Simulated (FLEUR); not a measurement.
**Energy of TiAl along an even scaling of the cell**

System: TiAl (P4/mmm, 2 atoms in the cell).
Method: Kohn-Sham DFT of a periodic cell, PBE, all-electron, no spin polarisation (FLEUR MaX-R8.1 (later development tree)).

The 7 runs differ only in the geometry, by an even scaling of the cell at fixed fractional positions. The structure derives from an entry of the Crystallography Open Database.

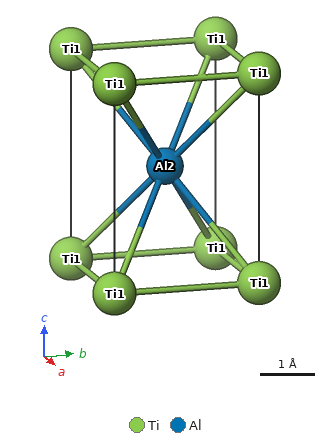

Figure 1. The structure of run 4 (ball-and-stick view of the cell of the calculation, seen slightly off an axis; atoms are numbered from 1 in the order of the input).

## Input of run 4
```
<?xml version="1.0" encoding="UTF-8" standalone="no"?>
<fleurInput fleurInputVersion="0.39">
   <comment>
      TiAl                                                                                                
   </comment>
   <calculationSetup>
      <cutoffs Kmax="3.8" Gmax="11.8" GmaxXC="11.8" numbands="0"/>
      <scfLoop itmax="60" minDistance="0.00001" maxIterBroyd="15" imix="Anderson" alpha="0.05" precondParam="0.0" spinf="2.0" sdNocoIR="T"/>
      <coreElectrons ctail="T" frcor="F" kcrel="0" coretail_lmax="0"/>
      <xcFunctional name="pbe" relativisticCorrections="F"/>
      <magnetism jspins="1"/>
      <soc l_soc="F" theta="0.0" phi="0.0" spav="F"/>
      <expertModes spex="0" secvar="F"/>
      <geometryOptimization l_f="T" forcealpha="1.0" forcemix="BFGS" epsdisp="0.0005" epsforce="0.0002"/>
      <ldaU l_linMix="F" mixParam="0.05" spinf="1.0"/>
   </calculationSetup>
   <cell>
      <bzIntegration valenceElectrons="23.0" mode="hist" fermiSmearingEnergy="0.00183747">
         <kPointListSelection listName="default-1"/>
         <!-- k-points included here -->
         <xi:include xmlns:xi="http://www.w3.org/2001/XInclude" href="kpts.xml"> </xi:include>
      </bzIntegration>
      <!-- symmetry operations included here -->
      <xi:include xmlns:xi="http://www.w3.org/2001/XInclude" href="sym.xml"> </xi:include>
      <bulkLattice scale="1.0">
         <bravaisMatrix>
            <row-1>    5.3617199333275796     0.0000000000000000     0.0000000000000000</row-1>
            <row-2>    0.0000000000000000     5.3617199333275796     0.0000000000000000</row-2>
            <row-3>    0.0000000000000000     0.0000000000000000     7.6705873123638595</row-3>
         </bravaisMatrix>
      </bulkLattice>
   </cell>
   <atomSpecies>
      <species name="Titanium (Ti)" element="Ti" atomicNumber="22">
         <mtSphere radius="2.41" gridPoints="819" logIncrement="0.015"/>
         <atomicCutoffs lmax="10" lnonsphr="8"/>
         <electronConfig flipSpins="F">
            <coreConfig>(1s1/2) (2s1/2) (2p1/2) (2p3/2)</coreConfig>
            <valenceConfig>(3s1/2) (3p1/2) (3p3/2) (4s1/2) (3d3/2) (3d5/2)</valenceConfig>
            <stateOccupation state="(3d3/2)" spinUp="0.400000" spinDown="0.400000"/>
            <stateOccupation state="(3d5/2)" spinUp="0.600000" spinDown="0.600000"/>
         </electronConfig>
         <energyParameters s="4" p="4" d="3" f="4"/>
         <lo type="SCLO" l="0" n="3" eDeriv="0"/>
         <lo type="SCLO" l="1" n="3" eDeriv="0"/>
         <lo type="SCLO" l="1" n="3" eDeriv="1"/>
         <lo type="SCLO" l="2" n="3" eDeriv="2"/>
         <lo type="SCLO" l="3" n="4" eDeriv="2"/>
      </species>
      <species name="Aluminum (Al)" element="Al" atomicNumber="13">
         <mtSphere radius="2.41" gridPoints="819" logIncrement="0.014"/>
         <atomicCutoffs lmax="10" lnonsphr="8"/>
         <electronConfig flipSpins="F">
            <coreConfig>(1s1/2)</coreConfig>
            <valenceConfig>(2s1/2) (2p1/2) (2p3/2) (3s1/2) (3p1/2) (3p3/2)</valenceConfig>
            <stateOccupation state="(3p1/2)" spinUp="0.166667" spinDown="0.166667"/>
            <stateOccupation state="(3p3/2)" spinUp="0.333333" spinDown="0.333333"/>
         </electronConfig>
         <energyParameters s="3" p="3" d="3" f="4"/>
         <lo type="SCLO" l="0" n="2" eDeriv="0"/>
         <lo type="SCLO" l="1" n="2" eDeriv="0"/>
         <lo type="SCLO" l="2" n="3" eDeriv="2"/>
         <lo type="SCLO" l="3" n="4" eDeriv="2"/>
      </species>
   </atomSpecies>
   <atomGroups>
      <atomGroup species="Titanium (Ti)">
         <relPos label="                   1">.0000000000 .0000000000 .0000000000</relPos>
         <force calculate="T" relaxXYZ="TTT"/>
      </atomGroup>
      <atomGroup species="Aluminum (Al)">
         <relPos label="                   2">1.000/2.000 1.000/2.000 1.000/2.000</relPos>
         <force calculate="T" relaxXYZ="TTT"/>
      </atomGroup>
   </atomGroups>
   <output dos="F" band="F" slice="F">
      <checks vchk="F" cdinf="F"/>
      <bandDOS minEnergy="-.5*Htr" maxEnergy="0.5*Htr" sigma="0.015" storeEVData="T"/>
      <vacuumDOS vacdos="F" integ="F" star="F" nstars="0" locx1="0.0" locy1="0.0" locx2="0.0" locy2="0.0" nstm="0" tworkf="0.0"/>
      <unfoldingBand unfoldBand="F" supercellX="1" supercellY="1" supercellZ="1"/>
      <plotting iplot="0" polar="F">
         <plot TwoD="T" vec1="  1.0  0.0  0.0" vec2="  0.0  1.0  0.0" vec3="  0.0  0.0  1.0" zero="  0.0  0.0  0.0" file="plot"/>
      </plotting>
      <chargeDensitySlicing numkpt="0" minEigenval="0.0" maxEigenval="0.0" nnne="0" pallst="F"/>
      <specialOutput eonly="F"/>
      <moessbauerParams electricFieldGradient="T" isomerShift="T" coreHyperfine="T" valenceHyperfine="T"/>
      <magneticCircularDichroism mcd="F" energyLo="-10.0" energyUp="0.0"/>
   </output>
  <!-- We include the file relax.xml here to enable relaxations (see documentation) -->
  <xi:include xmlns:xi="http://www.w3.org/2001/XInclude" href="relax.xml"> <xi:fallback/> </xi:include>
</fleurInput>
```

Command:
```bash
inpgen -f crystal.txt -profile fastHighL; fleur_MPI
```

Lattice vectors (Å) and fractional positions of run 4:
```
   2.837300    0.000000    0.000000
   0.000000    2.837300    0.000000
   0.000000    0.000000    4.059100
Ti  0.000000  0.000000  0.000000
Al  0.500000  0.500000  0.500000
```

Run 5 has the same physical settings and fractional positions; its lattice vectors (Å) are:
```
   2.856091    0.000000    0.000000
   0.000000    2.856091    0.000000
   0.000000    0.000000    4.085982
```

## Results, with one run withheld

```csv
run,volume per atom (Å³),"free energy per atom, from the lowest run given (meV)"
1,15.358,18.43
2,15.685,6.97
3,16.012,0.99
4,16.338,0.00
5,16.665,?
6,16.992,11.25
7,17.319,22.63
```

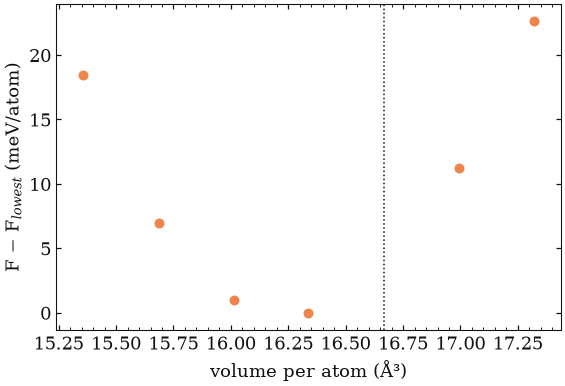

Figure 2. Free energy per atom of the runs given; the dotted line marks run 5.

What should run 5 give?

A cubic polynomial in V^(−2/3) (the Birch–Murnaghan form), fitted to the 6 runs given, misses them by at most 0.02 meV per atom. With x = V^(−2/3) − 0.15581 Å⁻², it reads F = −0.17796 − 122.62 x + 5.3241e+05 x² − 2.8711e+05 x³ (meV per atom). At run 5 it gives 3.57 meV per atom, and the run itself gives 3.55. The fit has its minimum at 16.241 Å³ per atom, where V d²F/dV² gives 113 GPa. Cell shape and fractional positions are held, so this is the stiffness under even scaling; the relaxed bulk modulus wasn't computed.

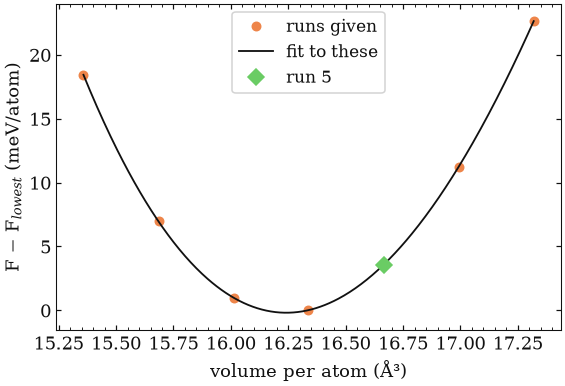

Figure 3. The fit and the withheld run.

## Output (run 5)
```
Welcome to FLEUR        (www.flapw.de)
      MaX-Release 8.1          (www.max-centre.eu)

 ========== k-point set info ==========
 Selected k-point list: default-1
 k-point list type: mesh
 9 x 9 x 7
 Number of k points: 60

 ------------Calculation Setup---------------------------
 Number of MPI-tasks      :            1
 Number of PE/node        :            1
 Number of OMP-threads    :            1
 Most efficient MPI parallelization for:
           1           2           3           4           5           6          10          12          15          20          30          60
 Additional eigenvalue parallelization possible
 Number of basis functions:          291
 Approximate size of matrices (H+S) per k-point:         0.001 GB
 --------------------------------------------------------

 Iteration:     1   Distance:       7.06178544 me/bohr^3

 Iteration:     2   Distance:       6.56079069 me/bohr^3

 Iteration:     3   Distance:       2.68526620 me/bohr^3

 Iteration:     4   Distance:       1.54499851 me/bohr^3

 Iteration:     5   Distance:       1.00065276 me/bohr^3

 Iteration:     6   Distance:       0.20880613 me/bohr^3

 Iteration:     7   Distance:       0.15555541 me/bohr^3

 Iteration:     8   Distance:       0.02608524 me/bohr^3

 Iteration:     9   Distance:       0.01896267 me/bohr^3

 Iteration:    10   Distance:       0.00485570 me/bohr^3

 Iteration:    11   Distance:       0.00081922 me/bohr^3

 Iteration:    12   Distance:       0.00057461 me/bohr^3

 Iteration:    13   Distance:       0.00014934 me/bohr^3

 Iteration:    14   Distance:       0.00006119 me/bohr^3

 Iteration:    15   Distance:       0.00000479 me/bohr^3

 ********************************************************************
 Run finished successfully
 Stop message:
   all done
 ********************************************************************
```

Wall time of the runs with 2 atoms in the input: PBE equation of state (6 runs), 29 to 32 s each; PBE single point, 68 s. They ran on one thread of Arm Neoverse V1. This isn't a like-for-like benchmark. The hosts were shared with other jobs, which can slow a run.
